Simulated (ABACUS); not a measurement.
## Electronic structure of GeO$_{2}$ in real space

```xyz
6
Lattice="4.3950 0.0000 0.0000 0.0000 4.3950 0.0000 0.0000 0.0000 2.8600" Properties=species:S:1:pos:R:3 pbc="T T T"
Ge    2.1975    2.1975    1.4300
Ge    0.0000    0.0000    0.0000
O     3.5468    0.8482    1.4300
O     3.0457    3.0457    0.0000
O     0.8482    3.5468    1.4300
O     1.3493    1.3493    0.0000
```

Space group P4₂/mnm; not relaxed (largest force 0.3 eV/Å); computed pressure about 15 GPa in this cell.

All numbers below come from ABACUS Kohn-Sham DFT of a periodic cell, PBE, PseudoDojo NC SR 0.4.1 PBE standard (ABACUS).

Core electrons are replaced by pseudopotentials, and the valence fields are smoothed inside the atomic spheres.

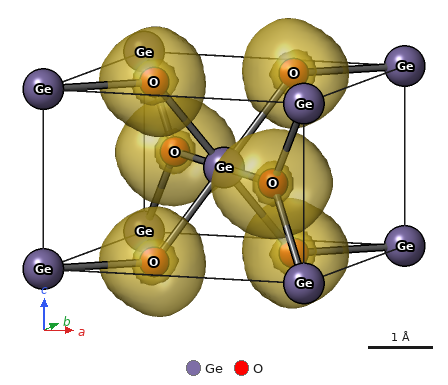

Figure 1. Isosurface of the electron localisation function at 0.65 (yellow), seen slightly off an axis. Only the valence region is drawn (cores and ρ < 0.01 e/Å³ removed). Sticks mark near contacts.

Describe the localisation domains.

Answer. At this value the surface marks out four regions wrapped around O (the valence shell of each), counted in one cell of 6 atoms. Regions shared between cells count once. Along the contacts the grid gives the following. Ge–O (1.87 Å): the ELF peaks at about 0.85 in the valence shell of O, 0.6 Å from its nucleus, and is about 0.35 at the midpoint. Ge–O (1.91 Å): the ELF peaks at about 0.85 in the valence shell of O, 0.6 Å from its nucleus, and is about 0.35 at the midpoint.

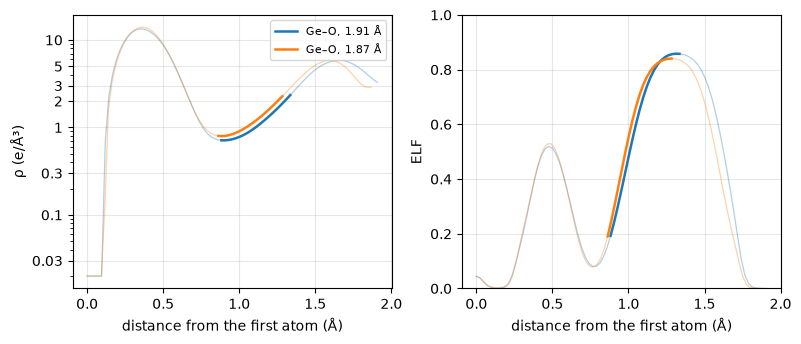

Figure 2. Valence pseudo-density and electron localisation function along straight lines between neighbouring atoms. Thin, pale parts lie inside the atomic spheres.

Compare the contacts.

Answer. Ge–O (1.91 Å): ρ is about 0.73 e/Å³ halfway; the ELF peaks at about 0.85 in the valence shell of O, 0.6 Å from its nucleus, and is about 0.35 at the midpoint.
Ge–O (1.87 Å): ρ is about 0.82 e/Å³ halfway; the ELF peaks at about 0.85 in the valence shell of O, 0.6 Å from its nucleus, and is about 0.35 at the midpoint.

Metal or insulator at this level of theory?

Answer. It is gapped, with a Kohn–Sham gap of 2.0 eV on the k-point mesh, an upper bound to the gap of this method.

The PBE single point behind this (6 atoms in its input) took 20 s on 4 MPI ranks of Intel Xeon Platinum 8488C (Sapphire Rapids). Launch command: `OMP_NUM_THREADS=1 mpirun -np 4 abacus > log`. The host was shared with other jobs, which can slow a run.
